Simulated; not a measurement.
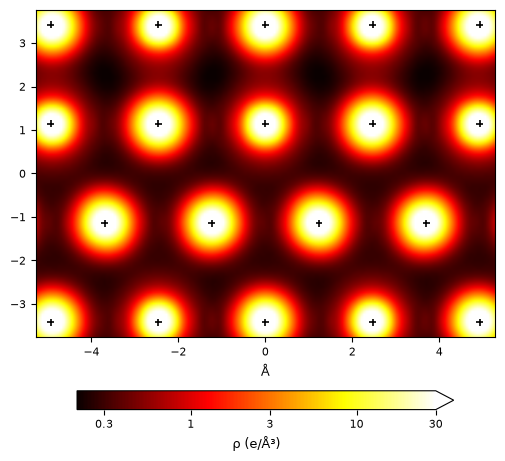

The valence electron density on a plane through atoms (crosses mark nuclei in the plane).

Level of theory: DFT PBEsol, scalar-relativistic, plane waves, PAW.

Candidates:
A. BiTe, a = 4.59 Å, b = 4.59 Å, c = 6.39 Å, α = 90.00°, β = 90.00°, γ = 90.00°. Space group I4/mmm; changed on purpose from its base cell (strain +0.015 along x and y, +0.000 along z, atoms carried along); computed without spin polarisation.
B. Co$_{2}$Ge, a = 3.95 Å, b = 3.95 Å, c = 4.93 Å, α = 90.00°, β = 90.00°, γ = 120.00°. Space group P6₃/mmc; a structure from a database of computed crystals, not necessarily the ambient phase; computed without spin polarisation.
C. Co$_{3}$Sn$_{2}$, a = 4.16 Å, b = 4.16 Å, c = 4.99 Å, α = 90.00°, β = 90.00°, γ = 120.00°. Space group P-6m2; a structure from a database of computed crystals, not necessarily the ambient phase; spin-polarised.

Q: Which candidate gave the map?

A: Candidate B: Co$_{2}$Ge on the (110) plane of the conventional cell, which holds Co and Ge. Co–Ge (2.28 Å): the density is about 0.53 e/Å³ at the midpoint. Co–Co (2.47 Å): the density is about 0.37 e/Å³ at the midpoint.

Wall time of the runs: PBEsol single point (2 runs, 2 to 5 atoms), 8.9 to 97 s each on 1 to 2 threads of Intel Xeon 6975P-C (Granite Rapids); PBEsol cell relaxation (6 atoms), 2.8 min on one thread of Arm Neoverse N1. Each time covers all that its run computed. The hosts were shared, and the program was a development build.
